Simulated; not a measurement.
Take the following structure.

```yaml
crystal:
  lattice:
    - [2.55619, 0.00000, 0.00000]
    - [0.00000, 3.61500, 0.00000]
    - [0.00000, 0.00000, 11.22476]
  atoms:
    - { symbol: Cu, position: [0.50000, 0.50000, 0.89852] }
    - { symbol: Cu, position: [0.00000, 0.00000, 0.10148] }
    - { symbol: Cu, position: [0.50000, 0.50000, 0.21534] }
    - { symbol: Cu, position: [0.00000, 0.00000, 0.32920] }
    - { symbol: Cu, position: [0.50000, 0.50000, 0.44307] }
    - { symbol: Cu, position: [0.00000, 0.00000, 0.55693] }
    - { symbol: Cu, position: [0.50000, 0.50000, 0.67080] }
    - { symbol: Cu, position: [0.00000, 0.00000, 0.78466] }
```

### Work out the structure from the coordinates.

The element is copper. Space group Pmmn (No. 59), lattice primitive orthorhombic. The cell holds eight atoms. The coordination, counted out to bonding distance, is Cu 7 to 12 (mean 10.5). The contacts within bonding distance build Cu layers parallel to (001).

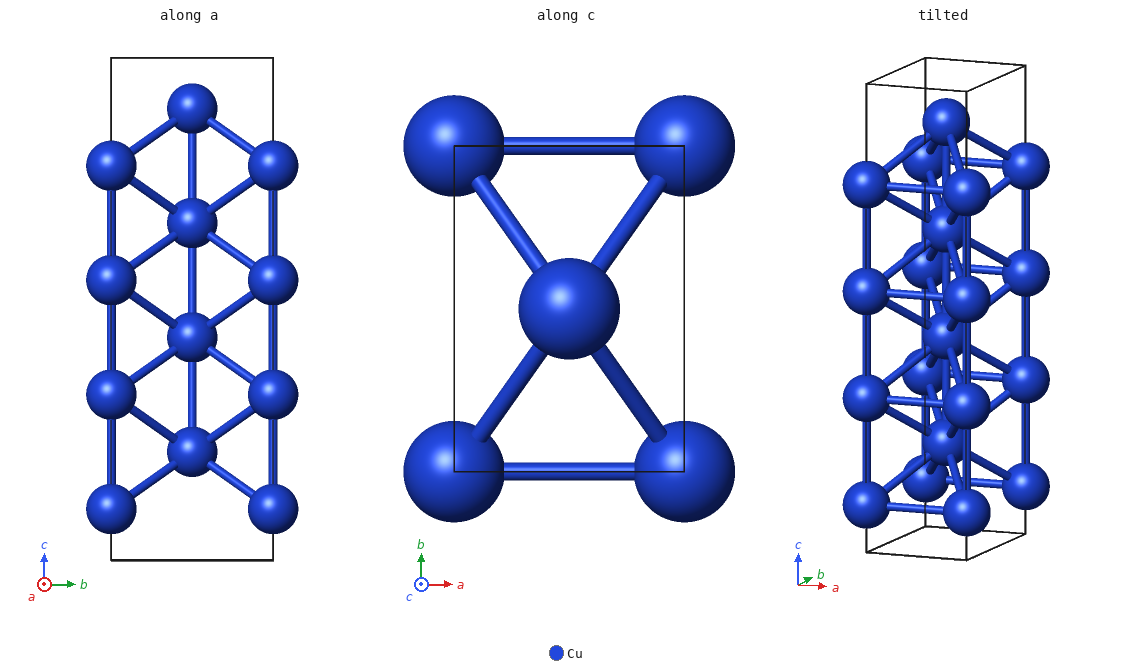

Structure drawing (ball-and-stick), viewed along the a axis, along the c axis and slightly off an axis. The frame is the conventional unit cell; atoms at its boundary are shown with their periodic copies.

The initial geometry was a structure as deposited in the Crystallography Open Database. The crystal was then opened or pressed together across a cut. The program was used for an electronic-structure calculation on it.

At this level of theory the run's own cell isn't at rest (forces up to 0.7 eV/Å), so its distances can differ from those at equilibrium, the more so the softer the solid.

Run time: the PBE single point behind this (8 atoms in its input) needed 1.7 min of wall time on 2 threads of Intel Xeon at 2.5 GHz (Skylake/Cascade Lake), with a peak memory of 1.4 GiB. Launch command: `dft run input.yaml --threads 2 --pin off --max-ram 5120MiB --backend cpu --events-out ev --progress --plain --runs-dir out`. The host was shared with other jobs. The program was a development build.
